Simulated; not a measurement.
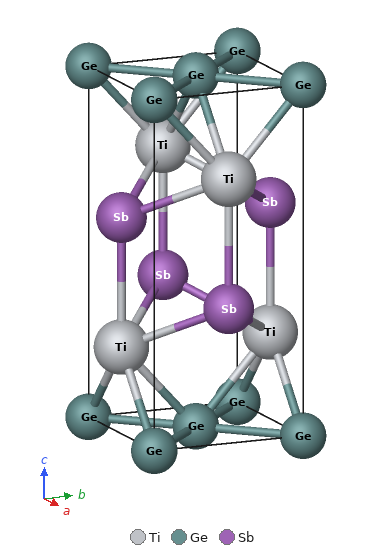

Ball-and-stick drawing of the structure, looking slightly off an axis. One conventional unit cell is framed, with atoms on its boundary repeated. Cell: a = 3.73 Å, b = 3.73 Å, c = 8.26 Å, α = 90.00°, β = 90.00°, γ = 90.00°.

The structure was taken from a measured structure from the Crystallography Open Database. Earlier steps of the study may have refined or changed the cell and positions. It went into a calculation with the program.

> Characterise what is shown.

The material is TiGeSb. The space group is P4/nmm (No. 129); the lattice is primitive tetragonal. In terms of structure types, this is PbFCl type. In the cell are 2 Ti, 2 Ge, 2 Sb, which makes 2 formula units. Each Ti atom is coordinated by five Sb and four Ge (about 2.9 to 3.0 Å to Sb, 2.8 Å to Ge). Each Ge has four Ti and four Ge (about 2.8 Å to Ti, 2.6 Å to Ge). Each Sb atom is coordinated by five Ti at about 2.9 to 3.0 Å. The bonds build a three-dimensional framework.

The numbers come from DFT PBE, scalar-relativistic, plane waves, PAW, using a 420 eV plane-wave basis, k-points on a 10×10×6 grid, Gaussian smearing of 0.1 eV, no spin polarisation.

> How large a gap does the method give, if there is one?

No gap: in this calculation bands cross the Fermi level.

> List the Bader charges.

Ti +1.18 e; Ge -0.52 e; Sb -0.65 e.

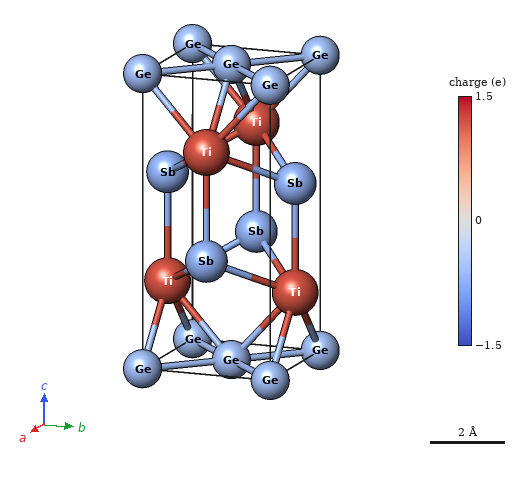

The atoms coloured by those charges. The run's cell of 6 atoms is drawn.

> Does this geometry sit at a stationary point of the energy?

Yes. All forces vanish to within 0.01 eV/Å. The pressure is 0.0 GPa, close to zero.

The PBE single point behind this (6 atoms in its input) took 90 s on one thread of AMD EPYC 9R14 (Zen 4). Launch command: `dft run input.yaml --threads 1 --pin off --max-ram 2560MiB --backend cpu --events-out ev --progress --plain --runs-dir out`. The host was shared, and the program was a development build.
